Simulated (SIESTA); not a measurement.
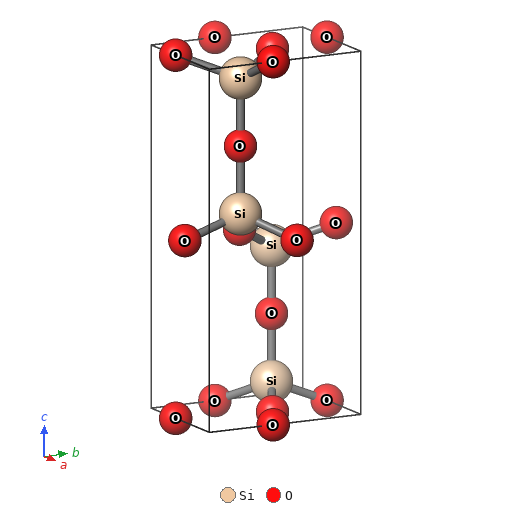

System: SiO₂, space group P6_322 (No. 182). The picture shows the conventional cell.

Structure:
```
CELL_PARAMETERS angstrom
5.06907 0.00000 0.00000
-2.53454 4.38995 0.00000
0.00000 0.00000 8.55849
ATOMIC_POSITIONS crystal
Si 0.33333 0.66667 0.43713
Si 0.33333 0.66667 0.06287
Si 0.66667 0.33333 0.56287
Si 0.66667 0.33333 0.93713
O 0.42126 0.00000 0.00000
O 0.33333 0.66667 0.25000
O 0.66667 0.33333 0.75000
O 0.00000 0.57874 0.50000
O 0.57874 0.57874 0.00000
O 0.57874 0.00000 0.50000
O 0.42126 0.42126 0.50000
O 0.00000 0.42126 0.00000
```

Computed with SIESTA 5.4.2: DFT in numerical atomic orbitals with pseudopotentials, no spin polarisation; energies at scaled volumes of the given cell, shape and fractions fixed, counted from the fit's minimum, third-order Birch-Murnaghan fit. Level: LDA.

- k mesh: 4×4×2
- occupations: Fermi–Dirac
- smearing width: 0.05 eV
- potentials: PseudoDojo 0.4 standard, converted to PSML, two zetas on semicore shells
- program settings: basis DZP, mesh cutoff 800 Ry

What does the calculation give for the energy and pressure against volume? The volume takes the values 14.92, 15.24, 15.55, 15.87, 16.19, 16.51, 16.82 Å³/atom.

A third-order Birch–Murnaghan fit gives V0 = 15.92 Å³/atom, B0 = 149 GPa and B′ = 4.0. The energy is 32.34 meV/atom at volume 14.92 Å³/atom and 21.94 meV/atom at 16.82 Å³/atom; the lowest computed point is at volume 15.87 Å³/atom (0.06 meV/atom), and no other minimum shows. The pressure falls from 10.97 GPa at volume 14.92 Å³/atom to −7.39 GPa at 16.82 Å³/atom, and changes sign near 15.92 Å³/atom.

| volume (Å³/atom) | energy (meV/atom) | pressure (GPa) |
| --- | --- | --- |
| 14.92 | 32.34 | 10.97 |
| 15.24 | 14.51 | 7.10 |
| 15.55 | 3.98 | 3.60 |
| 15.87 | 0.06 | 0.43 |
| 16.19 | 2.11 | −2.44 |
| 16.51 | 9.57 | −5.04 |
| 16.82 | 21.94 | −7.39 |

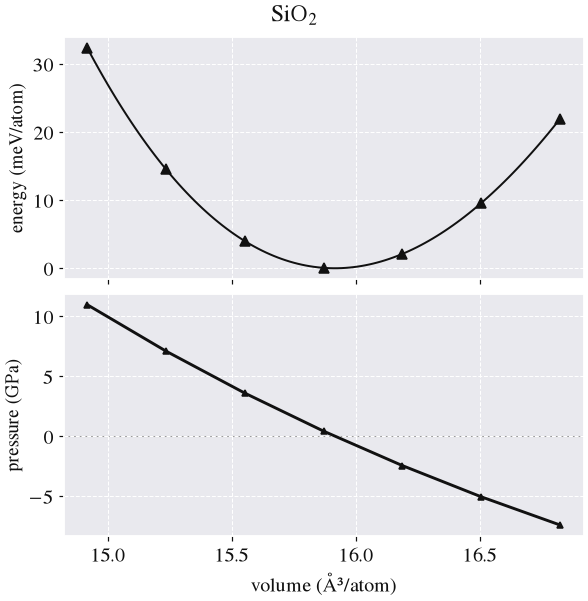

Note: mulliken charges mean little with such far-reaching orbitals; the atomic fractions, and in a volume scan the shape, are frozen while scaling, which makes layered, chain and framework solids too stiff.

A run of the LDA equation of state behind this (12 atoms in its input) took 46 min (wall time) on one thread of Intel Xeon at 2.5 GHz (Skylake/Cascade Lake). The host was shared with other jobs.
